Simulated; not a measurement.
# Cu3Pt (Pm-3m): reference runs

Reference runs on Cu3Pt: the cell as given and a disturbed copy.

Program: an electronic-structure code. These are calculated values, not measurements. Logs are shortened: lines on timing, memory, paths and dates and some standing lists are left out, and cuts for length are marked.

### Step 1. The crystal as given

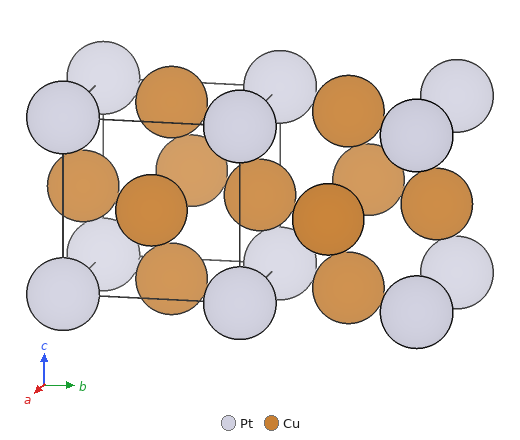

The structure, seen slightly off an axis (platinum light grey, copper orange).

### Step 2. Single point, PBE

Contents of input.yaml:

```yaml
crystal:
  lattice:
    - [3.71, 0.0, 0.0]
    - [0.0, 3.71, 0.0]
    - [0.0, 0.0, 3.71]
  atoms:
    - { symbol: Pt, position: [0.0, 0.0, 0.0] }
    - { symbol: Cu, position: [0.5, 0.5, 0.0] }
    - { symbol: Cu, position: [0.5, 0.0, 0.5] }
    - { symbol: Cu, position: [0.0, 0.5, 0.5] }
hamiltonian:
  xc: pbe
  pseudopotentials: { kind: paw }
kpoints:
  mp_grid: { grid: [7, 7, 7] }
scf:
  occupations: { method: fermi_dirac, width: 0.05 }
output:
  forces: true
  stress: true
  eigenvalues: true
```

Potentials or basis: built-in PAW.

On the command line:

```console
$ dft run input.yaml --threads 2 --pin off --max-ram 5120MiB --backend cpu --events-out ev --progress --plain --runs-dir out
```

The program printed:

```text
Warning: RAYON_NUM_THREADS=2 ignored (pool sized by the plan → 2); use --threads N
Engine: dft, aarch64-unknown-linux-gnu
Pseudopotentials: kind: paw
Pseudopotential: Pt, paw, valence charge 18, recommended cutoff 420 eV (normal), Pt.paw
Pseudopotential: Cu, paw, valence charge 19, recommended cutoff 420 eV (normal), Cu.paw
Functional definition: PBE
  parameter kappa = 0.804
  parameter beta = 0.06672455060314922
  exchange = pbe_x(kappa = kappa, mu = beta*pi^2/3)
  correlation = pbe_c(beta = beta)
Crystal: 4 atoms, lattice volume = 51.065 Å³
Basis set: ecut = 420 eV, 1021 PW (Γ), exchange–correlation on 50×50×50 points (8 copies of the dense FFT grid, shifted against one another)
Bands: 45, of which v1, the nominal top of the filled ones, is band 38 counted from 1 (37 counted from 0)
Symmetry: 48 space group operations
Space group: Pm-3m (ITA 221), of the structure as read, at distance tolerance 3.7e-5 Å
k-points: 20 of 343
Non-local potential: Pt, projectors of the file, l = 0: 3, l = 1: 2, l = 2: 2, l = 3: 1
Non-local potential: Cu, projectors of the file, l = 0: 3, l = 1: 2, l = 2: 3, l = 3: 1
PAW form: soft (Blöchl's): semilocal exchange-correlation on the pseudo side does not see the compensation charge
PAW one-centre angular grid: Pt, 590 points (default); XC on 64 Gauss nodes
PAW one-centre angular grid: Cu, 590 points (default); XC on 64 Gauss nodes
Initial density: superposition of atomic densities (neutral atoms: chi_scale 0, normalization atom), corrected by the library's trained network
Initial wavefunctions: pseudopotential atomic-orbital guess
Functional: x = pbe(κ = 0.804, μ = 0.2195149727645171), c = pbe(β = 0.06672455060314922)
SCF iter   1: F=—  HF=-32399.070370 eV  |F-HF|=—  |Δ(HF+E_count)|=         —  Δρ=2.57e-3  dr2=2.69e-3  ethr=1.77e-3  ⟨swp⟩=6.2  Hψ=3006  notcnv=0  defer=3
preconditioner: auto → Kerker (q_TF=auto, 2.909 Å⁻¹)  [metal: Δε(μ)=0.051 eV  Ē_g=9.698 eV  σ=0.050 eV  W_gap=0.24  n_scr=18 (ndim 8)  ℏωp=34.1 eV  f_vac=0.000  D(μ)=2.30/eV (n_scr^D=18)]
SCF iter   2: F=—  HF=-32399.071315 eV  |F-HF|=—  |Δ(HF+E_count)|=   9.46e-4  Δρ=1.30e-3  dr2=6.59e-4  ethr=3.59e-6  ⟨swp⟩=2.0  Hψ=1577  notcnv=0  defer=9
SCF iter   3: F=—  HF=-32399.071364 eV  |F-HF|=—  |Δ(HF+E_count)|=   4.92e-5  Δρ=4.46e-4  dr2=7.02e-5  ethr=8.79e-7  ⟨swp⟩=2.1  Hψ=1297  notcnv=0  defer=9
SCF iter   4: F=—  HF=-32399.071341 eV  |F-HF|=—  |Δ(HF+E_count)|=   2.30e-5  Δρ=1.33e-4  dr2=4.77e-6  ethr=9.36e-8  ⟨swp⟩=2.1  Hψ=1242  notcnv=0  defer=9
SCF iter   5: F=—  HF=-32399.071343 eV  |F-HF|=—  |Δ(HF+E_count)|=   1.32e-6  Δρ=3.75e-5  dr2=7.85e-7  ethr=6.35e-9  ⟨swp⟩=2.0  Hψ=1379  notcnv=0  defer=9
SCF iter   6: F=-32399.071343 eV  HF=-32399.071343 eV  |F-HF|=1.37e-8  |Δ(HF+E_count)|=   4.71e-8  Δρ=1.13e-5  dr2=6.66e-8  ethr=1.33e-10  ⟨swp⟩=6.7  Hψ=3923  notcnv=0
SCF 1 converged in 6 iterations: F = -32399.071343 eV  dr2 = 6.66e-8
SCF converged after 6 iterations
Free energy (F): -32399.071343 eV
Harris-Foulkes:  -32399.071343 eV  (|F-HF|=1.37e-8)
Internal energy: -32399.053311 eV  (E = F + TS)
E sigma→0 (E₀):  -32399.062327 eV
Entropy (-TS):   -0.018032 eV (-4.508 meV/atom)
Fermi energy:    18.176351 eV
--- Per-component energies (eV) ---
  E_band       = -1189.422354
  E_kinetic    = 1538.548824
  E_local      = -13835.842732  (includes V_loc(G=0)·N_el)
  E_nonlocal   = 1372.983551
  E_hartree    = 6017.008842
  E_xc         = -530.650612
  E_vxc        = -649.809762  (∫ρ·V_xc dr)
  E_paw        = -14445.533160  (= ΣΔE_a)
  E_vpaw       = -1649.315458  (= ΣTr[D̂ρ^β])
  E_aug_tail   = 0.001009  (compensation charges beyond the density's cutoff)
  E_ewald      = -12515.569032
  E_smearing   = -0.018032  (= −TS)
  E_closure    = 0.000000  (closes the sum)
  Σ components = -32399.071343   (vs F -32399.071343, Δ=0.00e0)
--- Forces (eV/Å), atoms counted from 1 ---
  atom   1  Pt    -0.00000000    -0.00000000    -0.00000000
  atom   2  Cu     0.00000000     0.00000000     0.00000000
  atom   3  Cu     0.00000000    -0.00000000     0.00000000
  atom   4  Cu     0.00000000     0.00000000     0.00000000
  max |Σ_I F_I| component: 1.64e-28 eV/Å
--- Stress (GPa, compression-positive) ---
        2.715802      -0.000000       0.000000
        0.000000       2.715802       0.000000
        0.000000      -0.000000       2.715802
  P = ⅓ Tr σ = 2.7158 GPa (27.158 kbar)
--- Band table (eV; the first three rows and the last of 20) ---
  k-point 0: bands = ["-93.9959", "-93.9865", "-93.9865", "-79.7189", "-51.3965", "-51.3965", "-51.3965", "-51.3598", "-51.3598", "-51.3598", "-51.3426", "-51.3426", "-51.3426", "-33.9562", "-33.9562", "-33.9562", "8.9256", "12.7376", "12.7376", "13.6058", "13.6058", "13.6058", "13.8240", "15.4976", "15.4976", "15.4976", "16.3883", "16.3883", "16.8406", "16.9780", "16.9780", "16.9780", "17.5010", "17.5010", "18.0614", "18.0614", "18.0614", "20.0114", "20.0114", "20.0114", "25.2915", "26.9863", "26.9863", "29.7673", "29.7673"]
  k-point 1: bands = ["-93.9955", "-93.9869", "-93.9865", "-79.7189", "-51.3950", "-51.3950", "-51.3938", "-51.3601", "-51.3601", "-51.3598", "-51.3453", "-51.3437", "-51.3437", "-33.9578", "-33.9562", "-33.9562", "9.1801", "12.8452", "12.8565", "13.6783", "13.6935", "13.6935", "13.8909", "15.4155", "15.5614", "15.5614", "16.3192", "16.4108", "16.7102", "16.7102", "16.7754", "16.9782", "17.3335", "17.4164", "17.5648", "17.5648", "18.0523", "18.9200", "20.8460", "20.8460", "25.7594", "26.7422", "28.0986", "29.6060", "29.6060"]
  k-point 2: bands = ["-93.9944", "-93.9880", "-93.9865", "-79.7189", "-51.3913", "-51.3913", "-51.3866", "-51.3614", "-51.3614", "-51.3600", "-51.3528", "-51.3461", "-51.3461", "-33.9613", "-33.9562", "-33.9562", "9.9109", "12.9385", "13.1591", "13.8741", "13.9529", "13.9529", "14.1134", "15.1971", "15.7495", "15.7495", "15.9973", "15.9973", "16.1339", "16.4538", "16.5849", "16.7029", "16.9785", "16.9820", "16.9820", "17.2371", "17.4292", "18.0328", "22.4116", "22.4116", "26.0987", "26.2285", "28.2430", "28.2430", "28.9266"]
  k-point 19: bands = ["-93.9900", "-93.9895", "-93.9895", "-79.7187", "-51.4147", "-51.3855", "-51.3854", "-51.3854", "-51.3510", "-51.3510", "-51.3422", "-51.3422", "-51.3420", "-33.9620", "-33.9618", "-33.9618", "12.6172", "12.7367", "12.7367", "13.3895", "15.1654", "15.1654", "15.3901", "15.5069", "15.5069", "15.5310", "15.5310", "15.5977", "16.4110", "16.4422", "16.4422", "16.8549", "16.9386", "17.1894", "17.1894", "17.4060", "17.4060", "18.4416", "18.5944", "18.5944", "22.3783", "23.7271", "23.7271", "24.4476", "36.1960"]
```

It took 1.7 s on 2 threads of Arm Neoverse V1, shared host; peak memory 0.34 GiB.

Results:

```yaml
Free_energy: -32399.0713 eV
Pressure: 2.7 GPa
Band_gap_on_the_k_mesh: none (metal or under the smearing width)
```

Levels at points of the mesh, in eV from the Fermi level:
| k point | band 34 | band 35 | band 36 | band 37 | band 38 | band 39 | band 40 | band 41 |
| --- | --- | --- | --- | --- | --- | --- | --- | --- |
| (0.00, 0.00, 0.00) | -0.68 | -0.11 | -0.11 | -0.11 | 1.84 | 1.84 | 1.84 | 7.12 |

Spin-orbit coupling is left out, which matters for the levels of Pt.

### Step 3. Single point, PBE (atoms moved at random, drawn with an rms of 0.05 Å)

Contents of input.yaml:

```yaml
crystal:
  lattice:
    - [3.71, 0.0, 0.0]
    - [0.0, 3.71, 0.0]
    - [0.0, 0.0, 3.71]
  atoms:
    - { symbol: Pt, position: [0.008713, -0.006233, -0.007631] }
    - { symbol: Cu, position: [0.503091, 0.504309, 0.005505] }
    - { symbol: Cu, position: [0.487351, 0.005967, 0.503761] }
    - { symbol: Cu, position: [0.010867, 0.504933, 0.524035] }
hamiltonian:
  xc: pbe
  pseudopotentials: { kind: paw }
kpoints:
  mp_grid: { grid: [7, 7, 7] }
scf:
  occupations: { method: fermi_dirac, width: 0.05 }
output:
  forces: true
  stress: true
  eigenvalues: true
```

Potentials or basis: built-in PAW.

On the command line:

```console
$ dft run input.yaml --threads 2 --pin off --max-ram 5120MiB --backend cpu --events-out ev --progress --plain --runs-dir out
```

It took 18 s on 2 threads of Arm Neoverse V1, shared host; peak memory 0.52 GiB.

It converged, with:

- Free energy: -32398.9831 eV
- Pressure: 3.8 GPa
- Largest force: 1.185 eV/Å
- Band gap on the k mesh: none (metal or under the smearing width)

Forces in eV/Å, atoms in the order of the input:
```
Pt  -0.579  0.470  0.921
Cu   0.219 -0.208  0.172
Cu   0.657 -0.014 -0.265
Cu  -0.297 -0.248 -0.829
```

Stress tensor (GPa, compression positive):
```
 3.50 -0.07 -0.34
-0.07  4.10  0.52
-0.34  0.52  3.90
```

Levels at points of the mesh, in eV from the Fermi level:
```
           k point  band 33  band 34  band 35  band 36  band 37  band 38  band 39  band 40  band 41  band 42
(0.00, 0.00, 0.00)    -0.71    -0.68    -0.14    -0.14    -0.13     1.85     1.86     1.89     7.09     8.75
```
